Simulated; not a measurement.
System: RbBH₄, space group C222, 6 atoms in the cell.

```yaml
crystal:
  lattice:
    - [3.04383, -3.05162, 0.00000]
    - [3.04383, 3.05162, 0.00000]
    - [0.00000, 0.00000, 4.15297]
  atoms:
    - { symbol: Rb, position: [0.00000, 0.00000, 0.00000] }
    - { symbol: B, position: [0.50000, 0.50000, 0.50000] }
    - { symbol: H, position: [0.73371, 0.50019, 0.66996] }
    - { symbol: H, position: [0.26629, 0.49981, 0.66996] }
    - { symbol: H, position: [0.49981, 0.26629, 0.33004] }
    - { symbol: H, position: [0.50019, 0.73371, 0.33004] }
```

Computed with an electronic-structure code: DFT PBEsol, scalar-relativistic, plane waves, PAW, no spin polarisation, 6×6×6 k mesh, 420 eV cutoff, Gaussian smearing of 0.02 eV.

What will the band structure look like? The path is Γ–Y–C0|Σ0–Γ–Z–A0|E0–T–Y|Γ–S–R–Z–T.

An insulator. The gap along this path is 5.17 eV and indirect, from the valence-band top at Y to the conduction-band bottom at R; the smallest direct gap is 5.36 eV, at R. The top valence level at Y is a single band, not degenerate (spin aside). The top valence band spans 1.2 eV and the lowest conduction band 2.2 eV. The direct gaps are 5.36 eV at R, 8.42 eV at T and 5.71 eV at Y.

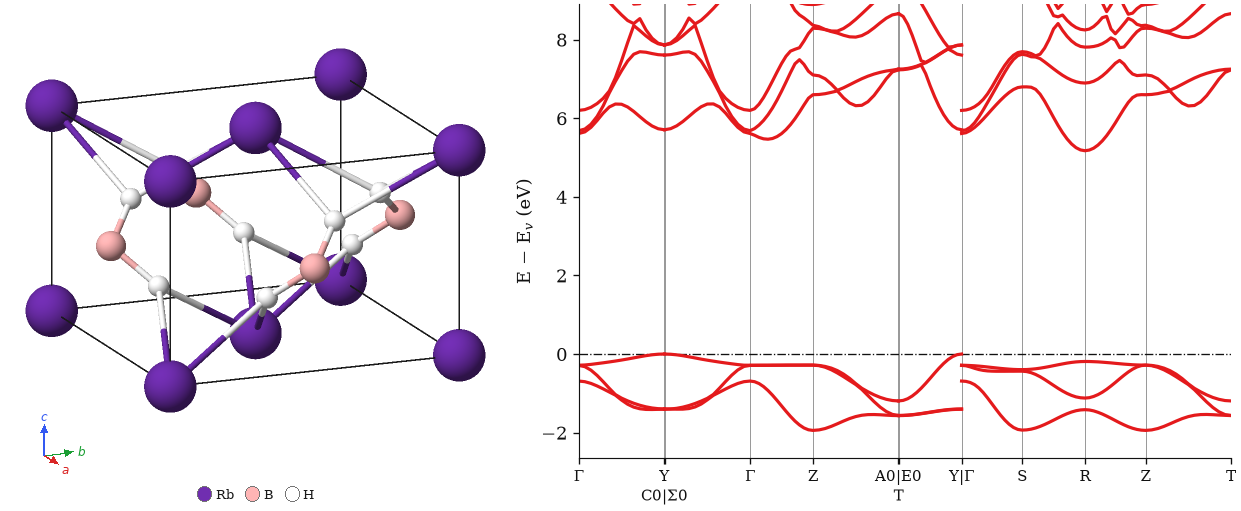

Band structure, beside the structure. Energies are counted from the top of the valence band.

Run time: the PBEsol single point behind this (6 atoms in its input) took 52 s on one thread of Intel Xeon 6975P-C (Granite Rapids), with a peak memory of 0.45 GiB. Command: `dft run input.yaml --threads 1 --pin off --max-ram 2560MiB --backend cpu --events-out ev --progress --plain --runs-dir out`. The host was shared with other jobs. The program was a development build.
